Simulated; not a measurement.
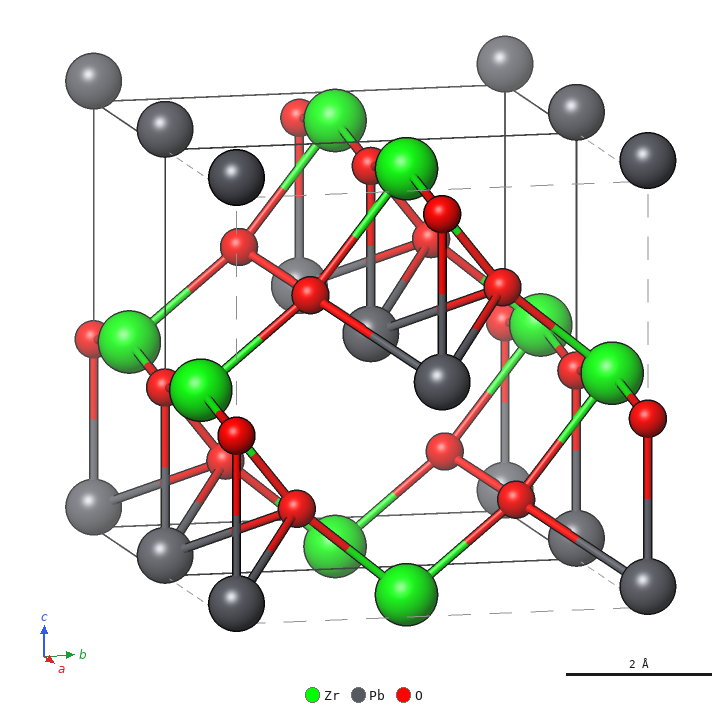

We look at a ball-and-stick model of the crystal slightly off an axis. The solid frame is a single conventional unit cell within a 2×1×1 block.

ZrPbO$_{3}$, space group Amm2 (No. 38), a = 4.11 Å, b = 5.86 Å, c = 5.97 Å, α = 90.00°, β = 90.00°, γ = 90.00°.

Theory: DFT PBEsol, scalar-relativistic, plane waves, PAW. Numerical settings: a cutoff energy of 420 eV, k-points about 0.19 Å⁻¹ apart, Gaussian smearing of 0.05 eV, no spin polarisation.

> Metal or not?

A semiconductor at this level, with a gap of 2.58 eV on the k-mesh (the true edges may lie between mesh points, so the gap can be somewhat smaller).

The structure was taken from a structure as deposited in the Crystallography Open Database. It was relaxed at fixed volume with DFT PBEsol, scalar-relativistic, plane waves, PAW.

The PBEsol fixed-volume relaxation behind this (5 atoms in its input) took 14 s (wall time) on 8 threads of AMD EPYC 9R45 (Zen 5), with a peak memory of 0.64 GiB. The host was shared with other jobs. The program was a development build.
